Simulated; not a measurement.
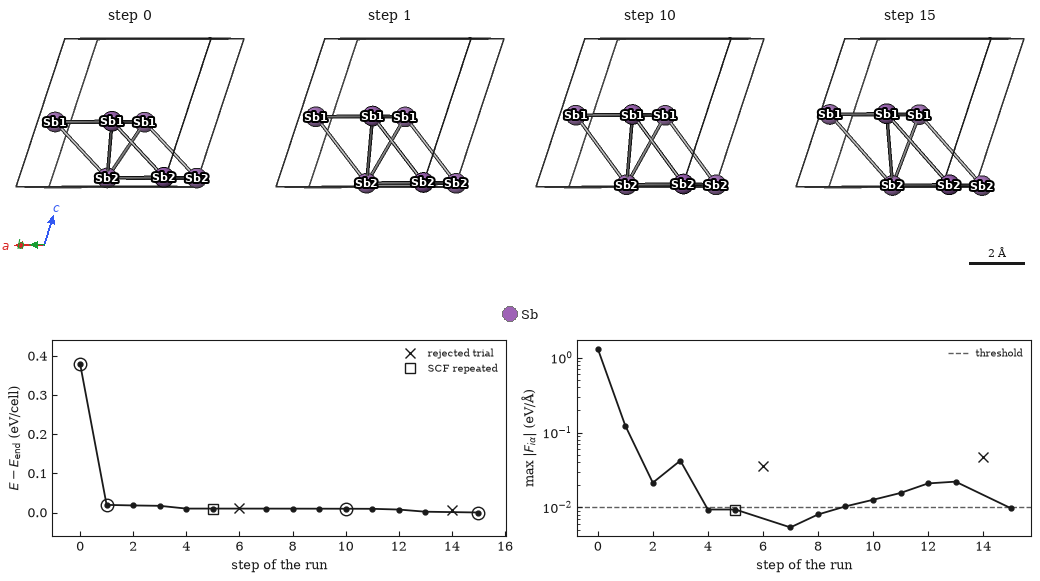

Frames of a relaxation of crystalline Sb (set up in P-1), marked on the history of the run. A ball-and-stick model of the conventional cell (2 times the calculation's cell), seen from a free direction. Lengths and directions refer to the drawn axes.

The run lets the atoms move in a fixed cell, from this start: all atoms moved at random, sigma 0.25 A a component.

Method: Kohn-Sham DFT of a periodic cell, PBE, built-in PAW.

Input
```yaml
crystal:
  lattice:
    - [0.0, -2.37124252, -2.37124252]
    - [-2.37124252, 0.0, -2.37124252]
    - [2.37124252, 2.37124252, -4.74248504]
  atoms:
    - { symbol: Sb, position: [0.48982044, 0.45773603, 0.56014569] }
    - { symbol: Sb, position: [0.01017956, 0.04226397, 0.93985431] }
hamiltonian:
  xc: pbe
  pseudopotentials: { kind: paw }
kpoints:
  mp_grid: { grid: [9, 9, 5] }
scf:
  occupations: { method: fermi_dirac, width: 0.05 }
output:
  forces: true
  stress: true
  eigenvalues: true
  write_density: true
  write_potential: true
  elf: true
  volumetric_format: npy
relax:
  f_tol: 0.01
  max_steps: 40
```

Run as
```bash
dft run input.yaml --threads 2 --pin off --max-ram 5632MiB --backend cpu --events-out ev --progress --plain --runs-dir out
```

### What happens along the run?

The energy falls by 0.380 eV per cell of the calculation in 12 accepted moves (15 points after the start). The largest force component goes from 1.3 to 0.0097 eV/Å. The line search rejected the trial steps at points 6, 14 of the run, counted from 0. 1 step only repeated the SCF at the same geometry. The forces were under the threshold at step 4 (counted from 0), but the run went on from there. The largest moves, 0.34 Å, are those of Sb1 and Sb2. Sb1 goes along [3 1 3]. The lattice vectors keep their values. Near-neighbour distances that change, for instance: Sb1–Sb2 3.848 → 3.180 Å, Sb1–Sb2 (another image) 2.931 → 3.597 Å, Sb1–Sb2 (another image) 2.805 → 3.218 Å, Sb1–Sb2 (another image) 3.940 → 3.563 Å. The space group stays P-1 (No. 2). From step 0 to 1: Sb atoms move most (0.20 Å), energy −0.361 eV per cell of the calculation. From step 1 to 10: Sb atoms move most (0.06 Å), energy −9.8 meV per cell of the calculation. From step 10 to 15: Sb atoms move most (0.22 Å), energy −9.6 meV per cell of the calculation.

Timing: the PBE relaxation behind this (2 atoms in its input) took 2 min of wall time on 2 threads of Intel Xeon at 2.7 GHz, with a peak memory of 0.5 GiB. The host was shared, and the program was a development build.
